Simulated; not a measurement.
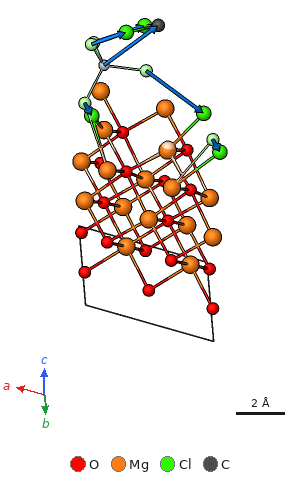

A constrained relaxation of a slab of composition Mg12CCl4O12 (cut from the Fm-3m phase). The starting structure is drawn faded, the final one solid; blue arrows show the displacements, at their true length.

The picture is a ball-and-stick view of the cell of the calculation, outlined in the plane, without the vacuum (origin shifted), seen from a free direction.

Case: 1 CCl4 a cell, inverted, over a hollow Mg-Mg-Mg site. The slab is the (1 1 1) face of MgO with CCl4 on it. 12 atoms are held fixed.

Theory: DFT PBE, scalar-relativistic, plane waves, PAW. Settings: plane-wave cutoff 420 eV; k-point mesh 3 × 3 × 1; occupations gaussian; smearing width 0.05 eV; no spin polarisation; dipole correction; atoms relaxed in a fixed cell; force threshold 0.04 eV/Å; at most 100 steps.

**Describe the change and its energy.**

A Cl atom moves most: 3.06 Å at 53° to the normal (−c side). Largest moves by element: Cl 3.06 Å, C 2.85 Å, Mg 0.11 Å, O 0.02 Å. The cell doesn't change. Near-neighbour distances that change, for instance: C–Cl 1.778 → 4.772 Å, Cl–Mg 5.379 → 2.522 Å, Cl–Mg 5.076 → 2.521 Å, C–Cl 1.778 → 4.283 Å. New near contacts form, among them: Cl–Mg (3.70 → 2.35 Å), Cl–Mg (5.08 → 2.52 Å), Cl–Mg (5.38 → 2.52 Å). Near contacts open, among them: C–Cl (1.78 → 4.28 Å), C–Cl (1.78 → 4.77 Å). Bond angles that change, for instance: Mg–Cl–Mg 61.8° → 79.8°, O–Mg–Cl 159.3° → 172.2°, Mg–Cl–Mg 61.8° → 73.2°. After 38 accepted moves (40 points after the start) the energy has fallen by 3.432 eV per cell of the calculation. The largest force component left free by the constraints goes from 1.8 to 0.016 eV/Å. 2 steps only repeated the SCF at the same geometry. The forces were under the threshold at step 35 (counted from 0), but the run went on from there. The run may lie on a higher electronic state than the lowest, so the end point isn't shown to be the ground-state structure.

Limits of the set-up: the periodic images lie only 6.0 Å apart, so the values are limited by the cell's size.

Timing: the PBE relaxation behind this (29 atoms in its input) took 20 min of wall time on 4 threads of Arm Neoverse V1, with a peak memory of 2.6 GiB. Command: `dft run input.yaml --threads 4 --pin off --max-ram 10240MiB --backend cpu --events-out ev --progress --plain --runs-dir out`. The host was shared, so the time is rough. The program was a development build.
